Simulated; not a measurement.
## Field-gradient calculation, with input and output: InSi7O16 (charge −1) (part 1 of 2)

System: InSi7O16 (defect cell, 24 atoms in the cell, total charge −1).
Method: DFT, PBE, plane-wave PAW, default files, scalar-relativistic, no spin polarisation.

The structure derives from an entry of the Crystallography Open Database. It belongs to a series of runs on one base structure; here: In on a Si site, charge -1, host positions. Figures and captions count atoms from 1; the log counts them from 0 in places.

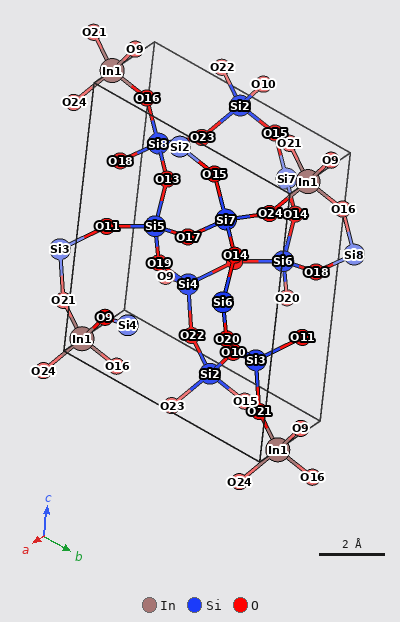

*The input geometry (ball-and-stick view of the reduced cell, seen slightly off an axis; neighbours outside the cell are drawn fainter; atoms are numbered from 1 in the order of the input).*

Near neighbours in the crystal (not all of them lie inside the picture): In has 4 O at 1.60 to 1.61 Å; Si has 4 O at 1.60 to 1.61 Å; O has 1 In at 1.60 to 1.61 Å and 1 Si at 1.60 to 1.61 Å; O has 2 Si at 1.60 to 1.61 Å.

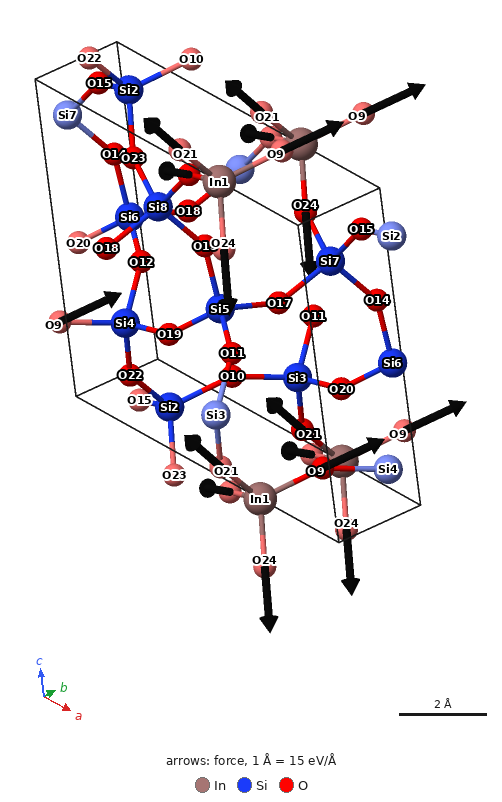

*Forces on the atoms as black arrows (ball-and-stick view of the reduced cell, seen slightly off an axis; neighbours outside the cell are drawn fainter; atoms are numbered from 1 in the order of the input); the smallest are left out.*

The largest act on O9, O24 (23.82 eV/Å); O16, O21 (23.13 eV/Å). The geometry is not a stationary point of this energy.

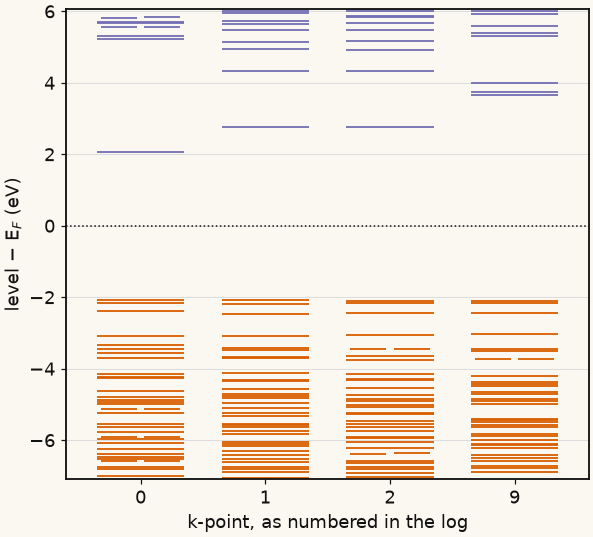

*Kohn–Sham levels near the Fermi level (dotted) at the few k-points that the log prints; levels within 0.02 eV of each other stand side by side.*

Among these points the highest filled and lowest empty levels are 4.15 eV apart, which is the gap on the mesh.

The input and output of the run follow.

Input
```yaml
crystal:
  lattice:
    - [0.0, 4.982, 6.963]
    - [4.982, 0.0, 6.963]
    - [4.982, 4.982, 0.0]
  atoms:
    - { symbol: In, position: [0.0, 0.0, 0.29897] }
    - { symbol: Si, position: [0.5, 0.5, 0.79897] }
    - { symbol: Si, position: [0.42397, 0.82603, 0.375] }
    - { symbol: Si, position: [0.92397, 0.32603, 0.875] }
    - { symbol: Si, position: [0.25, 0.25, 0.45103] }
    - { symbol: Si, position: [0.75, 0.75, 0.95103] }
    - { symbol: Si, position: [0.07603, 0.67397, 0.125] }
    - { symbol: Si, position: [0.57603, 0.17397, 0.625] }
    - { symbol: O, position: [0.020855, 0.157275, 0.082615] }
    - { symbol: O, position: [0.520855, 0.657275, 0.582615] }
    - { symbol: O, position: [0.385745, 0.042385, 0.354145] }
    - { symbol: O, position: [0.885745, 0.542385, 0.854145] }
    - { symbol: O, position: [0.407275, 0.270855, 0.489255] }
    - { symbol: O, position: [0.907275, 0.770855, 0.989255] }
    - { symbol: O, position: [0.292385, 0.635745, 0.967725] }
    - { symbol: O, position: [0.792385, 0.135745, 0.467725] }
    - { symbol: O, position: [0.114255, 0.457615, 0.282275] }
    - { symbol: O, position: [0.614255, 0.957615, 0.782275] }
    - { symbol: O, position: [0.092725, 0.229145, 0.667385] }
    - { symbol: O, position: [0.592725, 0.729145, 0.167385] }
    - { symbol: O, position: [0.207615, 0.864255, 0.395855] }
    - { symbol: O, position: [0.707615, 0.364255, 0.895855] }
    - { symbol: O, position: [0.479145, 0.342725, 0.760745] }
    - { symbol: O, position: [0.979145, 0.842725, 0.260745] }
total_charge: -1
kpoints:
  mp_grid: { grid: [3, 3, 3] }
scf:
  occupations: { method: fermi_dirac, width: 0.01 }
hamiltonian:
  xc: pbe
  pseudopotentials: { kind: paw }
output:
  forces: true
  stress: true
  populations: true
  efg:
    quadrupole_moments_barn: { In: 0.772, O: -0.02558 }
    contact_densities: true
```

Launch command:
```bash
dft run input.yaml --threads 1 --pin off --max-ram 3072MiB --backend cpu --events-out ev --progress --plain --runs-dir out
```

Output
```
In: output.efg is read without spin–orbit coupling, which moves field gradients at and beside such atoms by some per cent and up to a factor of two; PAW files take it under magnetization.noncollinear and magnetization.spin_orbit
Engine: dft, aarch64-unknown-linux-gnu
Pseudopotentials: kind: paw
Pseudopotential: In, paw, valence charge 13, recommended cutoff 420 eV (normal), In.paw
Pseudopotential: Si, paw, valence charge 4, recommended cutoff 420 eV (normal), Si.paw
Pseudopotential: O, paw, valence charge 6, recommended cutoff 420 eV (normal), O.paw
Functional definition: PBE
  parameter kappa = 0.804
  parameter beta = 0.06672455060314922
  exchange = pbe_x(kappa = kappa, mu = beta*pi^2/3)
  correlation = pbe_c(beta = beta)
Crystal: 24 atoms, lattice volume = 345.648 Å³
Basis set: ecut = 420 eV, 6755 PW (Γ), exchange–correlation on 120×120×96 points (8 copies of the dense FFT grid, shifted against one another)
Bands: 93, of which v1, the nominal top of the filled ones, is band 69 counted from 1 (68 counted from 0)
Symmetry: 2 space group operations
Space group: C2 (ITA 5), of the structure as read, at distance tolerance 7.0e-5 Å
k-points: 10 of 27 (time reversal used)
Non-local potential: In, projectors of the file, l = 0: 2, l = 1: 2, l = 2: 2, l = 3: 2
Non-local potential: Si, projectors of the file, l = 0: 2, l = 1: 2, l = 2: 2
Non-local potential: O, projectors of the file, l = 0: 2, l = 1: 2, l = 2: 1
PAW form: soft (Blöchl's): semilocal exchange-correlation on the pseudo side does not see the compensation charge
PAW one-centre angular grid: In, 590 points (default); XC on 64 Gauss nodes
PAW one-centre angular grid: Si, 110 points (default); XC on 64 Gauss nodes
PAW one-centre angular grid: O, 110 points (default); XC on 64 Gauss nodes
Initial density: superposition of atomic densities (neutral atoms scaled as one to the charged cell's electrons: chi_scale 0, normalization atom), corrected by the library's trained network
Initial wavefunctions: pseudopotential atomic-orbital guess
Functional: x = pbe(κ = 0.804, μ = 0.2195149727645171), c = pbe(β = 0.06672455060314922)
SCF iter   1: F=—  HF=-19131.836838 eV  |F-HF|=—  |Δ(HF+E_count)|=         —  Δρ=1.57e-2  dr2=7.77e-1  ethr=1.77e-3  ⟨swp⟩=7.0  Hψ=4516  notcnv=0  defer=79
preconditioner: auto → Resta (q_TF=auto, 2.341 Å⁻¹)  ε∞=3.0  [insulator: Δε(μ)=3.867 eV  Ē_g=16.610 eV  σ=0.010 eV  W_gap=1.00  n_scr=68 (ndim 8)  ℏωp=23.5 eV  f_vac=0.249  D(μ)=0.00/eV (n_scr^D=0)  ε∞_Penn≈3.0]
SCF iter   2: F=—  HF=-19131.599417 eV  |F-HF|=—  |Δ(HF+E_count)|=   2.37e-1  Δρ=2.95e-3  dr2=3.68e-2  ethr=5.63e-4  ⟨swp⟩=2.1  Hψ=1655  notcnv=0  defer=187
SCF iter   3: F=—  HF=-19131.592556 eV  |F-HF|=—  |Δ(HF+E_count)|=   6.86e-3  Δρ=1.38e-3  dr2=1.16e-2  ethr=2.67e-5  ⟨swp⟩=2.8  Hψ=1342  notcnv=0  defer=187
SCF iter   4: F=—  HF=-19131.590604 eV  |F-HF|=—  |Δ(HF+E_count)|=   1.95e-3  Δρ=4.47e-4  dr2=9.07e-4  ethr=8.40e-6  ⟨swp⟩=2.9  Hψ=1183  notcnv=0  defer=187
SCF iter   5: F=—  HF=-19131.590694 eV  |F-HF|=—  |Δ(HF+E_count)|=   8.95e-5  Δρ=2.08e-4  dr2=1.44e-4  ethr=6.57e-7  ⟨swp⟩=2.0  Hψ=1366  notcnv=0  defer=187
SCF iter   6: F=—  HF=-19131.590773 eV  |F-HF|=—  |Δ(HF+E_count)|=   7.90e-5  Δρ=1.09e-4  dr2=3.23e-5  ethr=1.04e-7  ⟨swp⟩=2.0  Hψ=1365  notcnv=0  defer=187
SCF iter   7: F=—  HF=-19131.590813 eV  |F-HF|=—  |Δ(HF+E_count)|=   4.03e-5  Δρ=1.44e-5  dr2=7.17e-7  ethr=2.34e-8  ⟨swp⟩=2.1  Hψ=1361  notcnv=0  defer=187
SCF iter   8: F=-19131.590815 eV  HF=-19131.590815 eV  |F-HF|=9.91e-8  |Δ(HF+E_count)|=   2.11e-6  Δρ=3.28e-6  dr2=4.68e-8  ethr=7.25e-11  ⟨swp⟩=16.2  Hψ=5569  notcnv=0
SCF 1 converged in 8 iterations: F = -19131.590815 eV  dr2 = 4.68e-8
  greatest PAW one-centre occupation: 0.995 electrons in one spin orbital (limit 2), on the In atom at site 0 (counted from 0), in its partial waves of l = 2
SCF converged after 8 iterations
Free energy (F): -19131.590815 eV
Harris-Foulkes:  -19131.590815 eV  (|F-HF|=9.91e-8)
Internal energy: -19131.590815 eV  (E = F + TS)
E sigma→0 (E₀):  -19131.590815 eV
Fermi energy:    5.340156 eV
--- Per-component energies (eV) ---
  E_band       = -706.817694
  E_kinetic    = 3476.794666
  E_local      = -11245.127049  (includes V_loc(G=0)·N_el)
  E_nonlocal   = 1334.278709
  E_hartree    = 4315.668226
  E_xc         = -1811.895809
  E_vxc        = -1972.222095  (∫ρ·V_xc dr)
  E_paw        = -10307.199511  (= ΣΔE_a)
  E_vpaw       = -931.919875  (= ΣTr[D̂ρ^β])
  E_aug_tail   = 0.042019  (compensation charges beyond the density's cutoff)
  E_ewald      = -4894.152066
  E_smearing   = -0.000000  (= −TS)
  E_closure    = -0.000000  (closes the sum)
  E_deformation_potential = -10.878668  (in the stress; not in F)
  Σ components = -19131.590815   (vs F -19131.590815, Δ=0.00e0)
--- Forces (eV/Å), atoms counted from 1 ---
  atom   1  In    -0.06449372    -0.06449372    -0.00000000
  atom   2  Si    -0.13095718    -0.13095718    -0.00000000
  atom   3  Si     0.31659367    -0.98326558    -1.96120488
  atom   4  Si     0.10034519     2.35246120    -0.39124934
  atom   5  Si    -0.06582643    -0.19573986    -0.05787153
  atom   6  Si    -0.19573986    -0.06582643     0.05787153
  atom   7  Si     2.35246120     0.10034519     0.39124934
  atom   8  Si    -0.98326558     0.31659367     1.96120488
  atom   9  O     -4.33544904   -14.95884665    18.02333736
  atom  10  O     -0.04035240     0.86874213     0.56606943
  atom  11  O      0.07986910     0.04162416     0.87261570
  atom  12  O      0.20575730    -0.55513227     0.79758016
  atom  13  O      0.17225539    -0.47279275    -0.02284695
  atom  14  O     -0.33429227    -0.55273563     0.08826689
  atom  15  O     -0.34656074     0.14857429     0.56363946
  atom  16  O     21.60247243    -2.85229969    -7.75394307
  atom  17  O     -0.55513227     0.20575730    -0.79758016
  atom  18  O      0.04162416     0.07986910    -0.87261570
  atom  19  O     -0.55273563    -0.33429227    -0.08826689
  atom  20  O     -0.47279275     0.17225539     0.02284695
  atom  21  O     -2.85229969    21.60247243     7.75394307
  atom  22  O      0.14857429    -0.34656074    -0.56363946
  atom  23  O      0.86874213    -0.04035240    -0.56606943
  atom  24  O    -14.95884665    -4.33544904   -18.02333736
  max |Σ_I F_I| component: 4.94e-5 eV/Å
--- Stress (GPa, compression-positive) ---
       27.863796      -0.017007       0.260931
       -0.017007      27.863796      -0.260931
        0.260932      -0.260932      29.630327
  P = ⅓ Tr σ = 28.4526 GPa (284.526 kbar)
```

Time and hardware: the run behind this (24 atoms in its input) needed 59 s of wall time on one thread of Arm Neoverse V2, with a peak memory of 0.67 GiB. The machine was shared with other jobs. The program was a development build.
